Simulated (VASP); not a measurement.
# ZnS: optical-spectrum calculation (part 1 of 3)

System: ZnS (F-43m, 2 atoms in the cell).
Method: Kohn-Sham DFT of a periodic cell, PBE, VASP PAW PBE potentials, recommended, no spin polarisation (VASP 6.6.1).

The structure derives from an entry of the Crystallography Open Database.

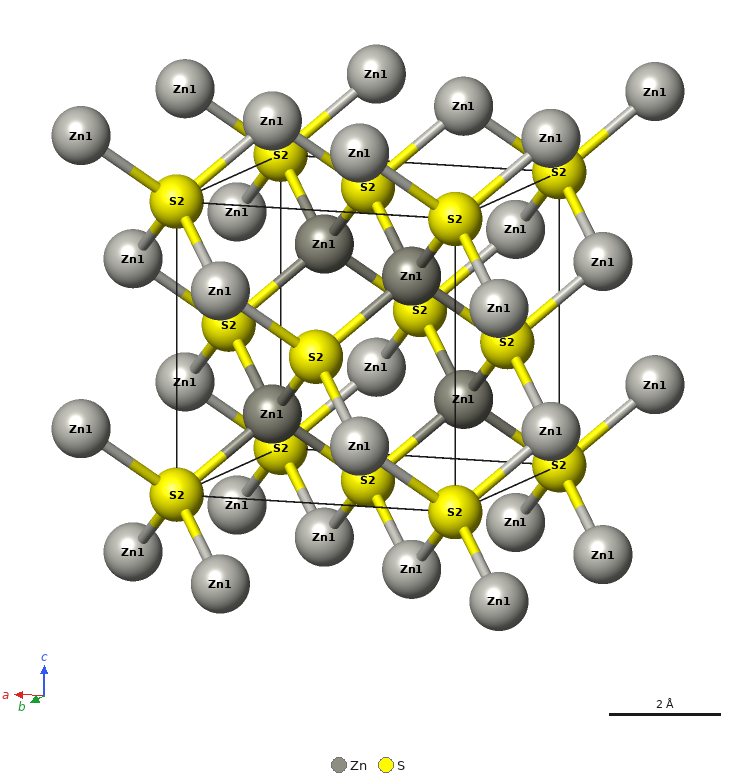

Fig. 1: The structure as given in the input (ball-and-stick view of the cell 4 times as large as that of the calculation, set on its symmetry axes, seen at an oblique angle; neighbours outside the cell are drawn fainter; atoms are numbered from 1 in the order of the input).

INCAR:
```
SYSTEM = ZnS
PREC = Accurate
ENCUT = 520
EDIFF = 1E-6
ISMEAR = 0
SIGMA = 0.02
LREAL = .FALSE.
LASPH = .TRUE.
NELM = 60
ALGO = Normal
ISIF = 2
LWAVE = .FALSE.
LCHARG = .FALSE.
GGA = PE
LOPTICS = .TRUE.
NBANDS = 33
NEDOS = 1000
CSHIFT = 0.05
```

KPOINTS:
```
Automatic mesh
0
G
  9 9 9
  0 0 0
```

POSCAR:
```
ZnS
1.0
    0.0000000000      2.7020000000      2.7020000000
    2.7020000000      0.0000000000      2.7020000000
    2.7020000000      2.7020000000      0.0000000000
Zn S
1 1
Direct
    0.7500000000      0.7500000000      0.7500000000
    0.0000000000      0.0000000000      0.0000000000
```

Machine: 1 thread of Intel Xeon (Sapphire Rapids), 256 GiB of memory available, shared host.

Command:
```bash
cat potpaw_PBE.64/Zn/POTCAR potpaw_PBE.64/S/POTCAR > POTCAR
mpirun -np 1 vasp_std > vasp.out
```

OSZICAR:
```
N       E                     dE             d eps       ncg     rms          rms(c)
DAV:   1     0.119208806966E+03    0.11921E+03   -0.67446E+03  2447   0.647E+02
DAV:   2     0.535886557654E+01   -0.11385E+03   -0.96923E+02  2358   0.187E+02
DAV:   3    -0.706957063370E+01   -0.12428E+02   -0.12105E+02  2852   0.508E+01
DAV:   4    -0.727394954286E+01   -0.20438E+00   -0.20408E+00  2674   0.659E+00
DAV:   5    -0.727451272978E+01   -0.56319E-03   -0.56317E-03  2763   0.350E-01    0.687E+00
DAV:   6    -0.687672293030E+01    0.39779E+00   -0.21164E-01  3180   0.145E+01    0.544E+00
DAV:   7    -0.684835242093E+01    0.28371E-01   -0.75333E-02  2768   0.191E+00    0.268E+00
DAV:   8    -0.684704026389E+01    0.13122E-02   -0.31881E-03  2961   0.799E-01    0.585E-01
DAV:   9    -0.684711376733E+01   -0.73503E-04   -0.14710E-03  2656   0.185E-01    0.738E-02
DAV:  10    -0.684721876790E+01   -0.10500E-03   -0.13724E-04  2776   0.437E-02    0.637E-02
DAV:  11    -0.684725700565E+01   -0.38238E-04   -0.35614E-05  2611   0.233E-02    0.281E-02
DAV:  12    -0.684725739890E+01   -0.39325E-06   -0.13172E-06  2591   0.568E-03
   1 F= -.68472574E+01 E0= -.68472574E+01  d E =-.156939E-22
 imaginary and real dielectric function
```

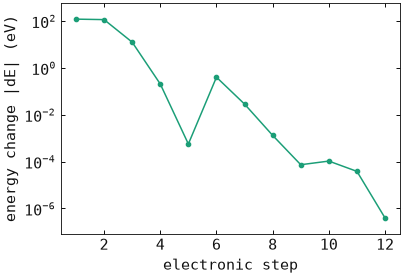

Fig. 2: Convergence of the self-consistent field: energy change |dE| against the electronic step. It takes 12 electronic steps. The density is held fixed in the first few steps, and dE rises again when its update begins.

Parts of OUTCAR:
```
SYSTEM = ZnS
   PREC = Accurate
   ENCUT = 520
   EDIFF = 1E-6
   ISMEAR = 0
   LREAL = .FALSE.
   LASPH = .TRUE.
   NELM = 60
   ISIF = 2
   GGA = PE

 ion  position               nearest neighbor table
   1  0.750  0.750  0.750-   2 2.34   2 2.34   2 2.34   2 2.34
   2  0.000  0.000  0.000-   1 2.34   1 2.34   1 2.34   1 2.34

  LATTYP: Found a face centered cubic cell.
 ALAT       =     5.4040000000

  Lattice vectors:

 A1 = (   0.0000000000,   2.7020000000,   2.7020000000)
 A2 = (   2.7020000000,   0.0000000000,   2.7020000000)
 A3 = (   2.7020000000,   2.7020000000,   0.0000000000)

Analysis of symmetry for initial positions (statically):
=====================================================================
 Subroutine PRICEL returns:
 Original cell was already a primitive cell.

 Routine SETGRP: Setting up the symmetry group for a
 face centered cubic supercell.

 Subroutine GETGRP returns: Found 24 space group operations
 (whereof 24 operations were pure point group operations)
 out of a pool of 48 trial point group operations.

The static configuration has the point symmetry T_d .

Analysis of symmetry for dynamics (positions and initial velocities):
=====================================================================
 Subroutine PRICEL returns:
 Original cell was already a primitive cell.

 Routine SETGRP: Setting up the symmetry group for a
 face centered cubic supercell.

 Subroutine GETGRP returns: Found 24 space group operations
 (whereof 24 operations were pure point group operations)
 out of a pool of 48 trial point group operations.

The dynamic configuration has the point symmetry T_d .

 Subroutine INISYM returns: Found 24 space group operations
 (whereof 24 operations are pure point group operations),
 and found     1 'primitive' translations

----------------------------------------------------------------------------------------

                                     Primitive cell

  volume of cell :      39.4535

  direct lattice vectors                    reciprocal lattice vectors
     0.000000000  2.702000000  2.702000000    -0.185048113  0.185048113  0.185048113
     2.702000000  0.000000000  2.702000000     0.185048113 -0.185048113  0.185048113
     2.702000000  2.702000000  0.000000000     0.185048113  0.185048113 -0.185048113

  length of vectors
     3.821205046  3.821205046  3.821205046     0.320512733  0.320512733  0.320512733

  position of ions in fractional coordinates (direct lattice)
     0.750000000  0.750000000  0.750000000
     0.000000000  0.000000000  0.000000000

  ion indices of the primitive-cell ions
   primitive index   ion index
                 1           1
                 2           2

----------------------------------------------------------------------------------------

 KPOINTS: Automatic mesh

Automatic generation of k-mesh.
 Grid dimensions read from file:
 generate k-points for:    9    9    9

 Generating k-lattice:

  Cartesian coordinates                     Fractional coordinates (reciprocal lattice)
    -0.020560901  0.020560901  0.020560901     0.111111111  0.000000000  0.000000000
     0.020560901 -0.020560901  0.020560901     0.000000000  0.111111111  0.000000000
     0.020560901  0.020560901 -0.020560901     0.000000000  0.000000000  0.111111111

  Length of vectors
     0.035612526  0.035612526  0.035612526

  Shift w.r.t. Gamma in fractional coordinates (k-lattice)
     0.000000000  0.000000000  0.000000000

 Subroutine IBZKPT returns following result:
 ===========================================

 Found     35 irreducible k-points:

 Following reciprocal coordinates:
            Coordinates               Weight
  0.000000  0.000000  0.000000      1.000000
  0.111111  0.000000  0.000000      8.000000
  0.222222  0.000000  0.000000      8.000000
  0.333333  0.000000  0.000000      8.000000
  0.444444  0.000000  0.000000      8.000000
  0.111111  0.111111  0.000000      6.000000
  0.222222  0.111111  0.000000     24.000000
  0.333333  0.111111  0.000000     24.000000
  0.444444  0.111111  0.000000     24.000000
 -0.444444  0.111111  0.000000     24.000000
 -0.333333  0.111111  0.000000     24.000000
 -0.222222  0.111111  0.000000     24.000000
 -0.111111  0.111111  0.000000     12.000000
  0.222222  0.222222  0.000000      6.000000
  0.333333  0.222222  0.000000     24.000000
  0.444444  0.222222  0.000000     24.000000
 -0.444444  0.222222  0.000000     24.000000
 -0.333333  0.222222  0.000000     24.000000
 -0.222222  0.222222  0.000000     12.000000
  0.333333  0.333333  0.000000      6.000000
  0.444444  0.333333  0.000000     24.000000
 -0.444444  0.333333  0.000000     24.000000
 -0.333333  0.333333  0.000000     12.000000
  0.444444  0.444444  0.000000      6.000000
 [... further k-points ...]
   k-points           NKPTS =     35   k-points in BZ     NKDIM =     35   number of bands    NBANDS=     33
   number of dos      NEDOS =   1000   number of ions     NIONS =      2
   total plane-waves  NPLWV =  21952
   dimension x,y,z NGX =    28 NGY =   28 NGZ =   28
   dimension x,y,z NGXF=    56 NGYF=   56 NGZF=   56
   ions per type =               1   1
   NGX,Y,Z   is equivalent  to a cutoff of  12.18, 12.18, 12.18 a.u.
   NGXF,Y,Z  is equivalent  to a cutoff of  24.36, 24.36, 24.36 a.u.
 SYSTEM =  ZnS
   PREC   = accura    normal or accurate (medium, high low for compatibility)
   ISTART =      0    job   : 0-new  1-cont  2-samecut
   ICHARG =      2    charge: 1-file 2-atom 10-const
   ISPIN  =      1    spin polarized calculation?
   LNONCOLLINEAR =      F non collinear calculations
   LSORBIT =      F    spin-orbit coupling
   LASPH  =      T    aspherical Exc in radial PAW
   ENCUT  =  520.0 eV  38.22 Ry    6.18 a.u.   7.10  7.10  7.10*2*pi/ulx,y,z
   NELM   =     60;   NELMIN=  2; NELMDL= -5     # of ELM steps
   EDIFF  = 0.1E-05   stopping-criterion for ELM
   LREAL  =      F    real-space projection
   EDIFFG = 0.1E-04   stopping-criterion for IOM
   NSW    =      0    number of steps for IOM
   IBRION =     -1    ionic relax: 0-MD 1-quasi-New 2-CG
   NFREE  =      0    steps in history (QN), initial steepest desc. (CG)
   ISIF   =      2    stress and relaxation
   ISYM   =      2    0-nonsym 1-usesym 2-fastsym
   POTIM  = 0.5000    time-step for ionic-motion
   TEBEG  =    0.0;   TEEND  =   0.0 temperature during run
   PSTRESS=    0.0 pullay stress
   NELECT =      18.0000    total number of electrons
   NUPDOWN=      -1.0000    fix difference up-down
   EMIN   =  10.00;   EMAX   =-10.00  energy-range for DOS
   EFERMI =   0.00;   METHOD = LEGACY
   ISMEAR =     0;   SIGMA  =   0.02  broadening in eV -4-tet -1-fermi 0-gaus
   EFERMI_NEDOS =   21; number of points for ismear=-14 and -15
   IALGO  =     38    algorithm
   IMIX   =      4    mixing-type and parameters
     AMIX     =   0.40;   BMIX     =  1.00
     AMIX_MAG =   1.60;   BMIX_MAG =  1.00
  volume/ion in A,a.u.               =      19.73       133.12
  Fermi-wavevector in a.u.,A,eV,Ry     =   1.260290  2.381602 21.610537  1.588330
  Thomas-Fermi vector in A             =   2.393807
   LORBIT       =      0    0 simple, 1 ext, 2 COOP (PROOUT), +10 PAW based schemes
   GGA     = PE    functional components
   LHFCALC =     F    Hartree Fock is set to
   AEXX    =    0.0000 exact exchange contribution
   IVDW    =     0    specifies the selected vdW correction
   LEPSILON=     F    determine dielectric tensor
   LRPA    =     F    only Hartree local field effects (RPA)
 non-spin polarized calculation
 Gauss-broadening in eV      SIGMA  =   0.02
  energy-cutoff  :      520.00
  volume of cell :       39.45
 maximum number of plane-waves:      1073
   NGX = 15   NGY = 15   NGZ = 15

 number of electron      18.0000000 magnetization

 Free energy of the ion-electron system (eV)
  ---------------------------------------------------
  ext. energy  EPLUGINS =         0.00000000
  ---------------------------------------------------
  free energy    TOTEN  =        -6.84725740 eV

  energy without entropy =       -6.84725740  energy(sigma->0) =       -6.84725740

 E-fermi :   2.2367     XC(G=0):  -9.6302     alpha+bet : -8.0570

 val. band max:        2.1062377808   @ k =   0.0000   0.0000   0.0000
 cond. band min:       4.2208865691   @ k =   0.0000   0.0000   0.0000
 fundamental gap:      2.1146487883
 Fermi energy:         2.2366697591

 k-point     1 :       0.0000    0.0000    0.0000
  band No.  band energies     occupation
      1     -11.0340      2.00000
      2      -4.2322      2.00000
      3      -4.2322      2.00000
      4      -4.2322      2.00000
      5      -3.7340      2.00000
      6      -3.7340      2.00000
      7       2.1062      2.00000
      8       2.1062      2.00000
      9       2.1062      2.00000
     10       4.2209      0.00000
     11       8.5035      0.00000
     12       8.5035      0.00000
     13       8.5035      0.00000
     14      13.8696      0.00000
     15      13.8696      0.00000
     16      13.9779      0.00000
     17      16.6846      0.00000
     18      16.6846      0.00000
     19      16.6846      0.00000
     20      19.7535      0.00000
     21      28.2821      0.00000

 k-point     2 :       0.1111    0.0000    0.0000
  band No.  band energies     occupation
      1     -10.9411      2.00000
      2      -4.2319      2.00000
      3      -4.2154      2.00000
      4      -4.2154      2.00000
      5      -3.7354      2.00000
      6      -3.7354      2.00000
      7       1.1743      2.00000
      8       1.9878      2.00000
      9       1.9878      2.00000
     10       4.9267      0.00000
     11       8.4098      0.00000
     12       8.7100      0.00000
     13       8.7100      0.00000
     14      13.3594      0.00000
     15      13.3594      0.00000
     16      14.6643      0.00000
     17      16.1051      0.00000
     18      17.7384      0.00000
     19      17.7384      0.00000
     20      21.0333      0.00000
     21      26.1833      0.00000

 k-point     3 :       0.2222    0.0000    0.0000
  band No.  band energies     occupation
      1     -10.6906      2.00000
      2      -4.2034      2.00000
      3      -4.1757      2.00000
      4      -4.1757      2.00000
      5      -3.7343      2.00000
      6      -3.7343      2.00000
      7      -0.3481      2.00000
      8       1.7130      2.00000
      9       1.7130      2.00000
     10       5.5452      0.00000
     11       8.8050      0.00000
     12       9.0736      0.00000
     13       9.0736      0.00000
     14      13.0127      0.00000
     15      13.0127      0.00000
     16      14.4904      0.00000
     17      17.3806      0.00000
     18      19.8529      0.00000
     19      19.8529      0.00000
     20      22.8027      0.00000
     21      23.8567      0.00000

 k-point     4 :       0.3333    0.0000    0.0000
  band No.  band energies     occupation
      1     -10.3726      2.00000
      2      -4.1382      2.00000
      3      -4.1382      2.00000
      4      -4.0677      2.00000
      5      -3.7221      2.00000
      6      -3.7221      2.00000
      7      -1.7835      2.00000
      8       1.4328      2.00000
      9       1.4328      2.00000
     10       5.5449      0.00000
     11       9.1518      0.00000
     12       9.1518      0.00000
     13       9.9467      0.00000
     14      13.6934      0.00000
     15      13.6934      0.00000
     16      13.9749      0.00000
     17      19.3382      0.00000
     18      20.6775      0.00000
     19      20.6775      0.00000
     20      21.2285      0.00000
     21      22.7268      0.00000

 k-point     5 :       0.4444    0.0000    0.0000
  band No.  band energies     occupation
      1     -10.1406      2.00000
      2      -4.1194      2.00000
      3      -4.1194      2.00000
      4      -3.7159      2.00000
      5      -3.7063      2.00000
      6      -3.7063      2.00000
      7      -2.8981      2.00000
      8       1.2632      2.00000
      9       1.2632      2.00000
     10       5.4347      0.00000
     11       9.0531      0.00000
     12       9.0531      0.00000
     13      10.8616      0.00000
     14      14.1495      0.00000
     15      15.1049      0.00000
     16      15.1049      0.00000
     17      17.8624      0.00000
     18      18.3805      0.00000
     19      18.3805      0.00000
     20      23.7066      0.00000
     21      25.3160      0.00000

 [... the levels of 18 k-points are left out ...]

 k-point    24 :       0.4444    0.4444    0.0000
  band No.  band energies     occupation
      1      -9.8401      2.00000
      2      -4.2619      2.00000
      3      -3.9032      2.00000
      4      -3.9032      2.00000
      5      -3.6608      2.00000
      6      -3.5771      2.00000
      7      -2.2890      2.00000
      8      -0.0564      2.00000
      9      -0.0564      2.00000
     10       5.5741      0.00000
     11       6.2375      0.00000
     12      12.8292      0.00000
     13      13.6517      0.00000
     14      13.6517      0.00000
     15      15.7283      0.00000
     16      17.1417      0.00000
     17      17.1417      0.00000
     18      19.1391      0.00000
     19      21.4421      0.00000
     20      22.5285      0.00000
     21      24.1959      0.00000

 [... further k-points ...]

 [bands above 21 left out]

------------------------ aborting loop because EDIFF is reached ----------------------------------------

  FORCE on cell =-STRESS in cart. coord.  units (eV):
  Direction    XX          YY          ZZ          XY          YZ          ZX
  --------------------------------------------------------------------------------------
  -------------------------------------------------------------------------------------
  Total        0.4380384      0.4380384      0.4380384     -0.0000000      0.0000000      0.0000000
  in kB       17.7883931     17.7883931     17.7883931     -0.0000000      0.0000000      0.0000000
  external PRESSURE =      17.7883931 kB  Pullay stress =       0.0000000 kB

 VOLUME and BASIS-vectors are now :
 -----------------------------------------------------------------------------
  energy-cutoff  :      520.00
  volume of cell :       39.45
      direct lattice vectors                 reciprocal lattice vectors
     0.000000000  2.702000000  2.702000000    -0.185048113  0.185048113  0.185048113
     2.702000000  0.000000000  2.702000000     0.185048113 -0.185048113  0.185048113
     2.702000000  2.702000000  0.000000000     0.185048113  0.185048113 -0.185048113
```
